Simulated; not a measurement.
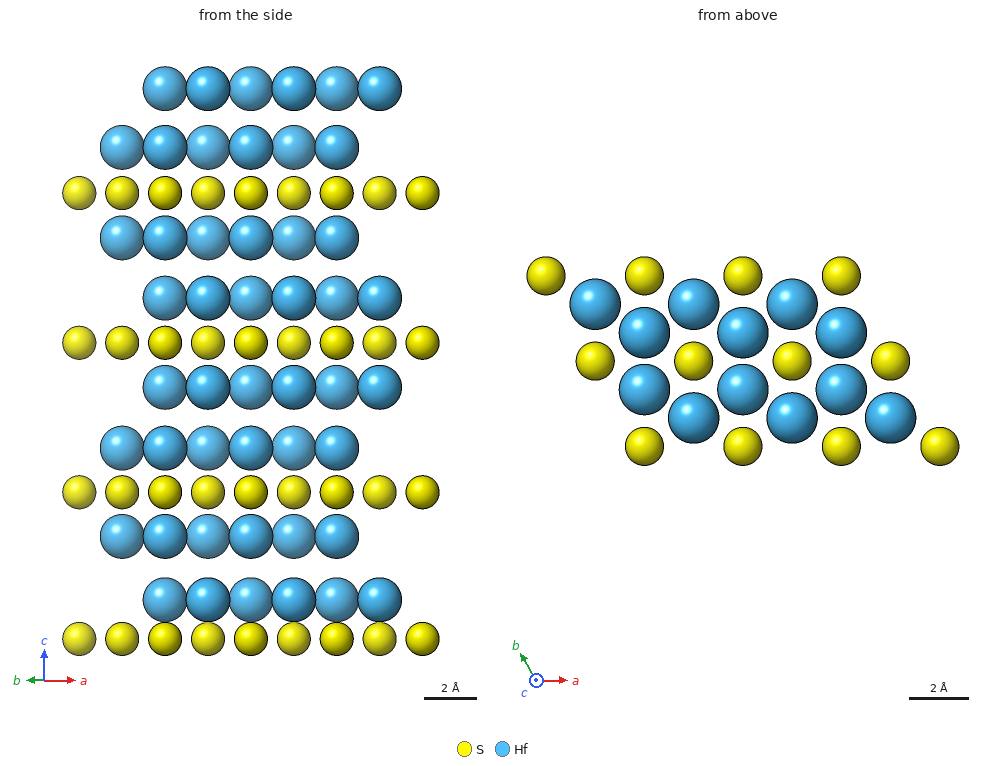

A spheres-only picture of a periodic slab, seen from the side and from above. The surface normal points up in side views; the vacuum is left out. 3×2 cells are drawn in the plane, with atoms at the edges repeated.

The cell holds 8 Hf, 4 S. The slab was cut from bulk Hf2S (P6_3/mmc).

**What is exposed at the top and at the bottom?**

The top face ends in Hf, the bottom face in S. The faces differ, so the slab can carry a dipole.

**What is the slab's thickness, atom centre to atom centre?**

About 21 Å from the lowest to the highest atom.

**State the number of planes and their content from above.**

Twelve planes: Hf / Hf / S / Hf / Hf / S / Hf / Hf / S / Hf / Hf / S.

**Which crystal face is exposed?**

(0 0 1).

Origin of the cell: a structure based on an entry of the Materials Project, from which, or from its relaxed cell, a slab was cut. The atoms were relaxed in a fixed cell with the program, DFT PBEsol, scalar-relativistic, plane waves, PAW.

The PBEsol relaxation behind this (12 atoms in its input) took 17 min of wall time on one thread of Intel Xeon at 2.7 GHz, with a peak memory of 1.1 GiB. The host was shared, and the program was a development build.
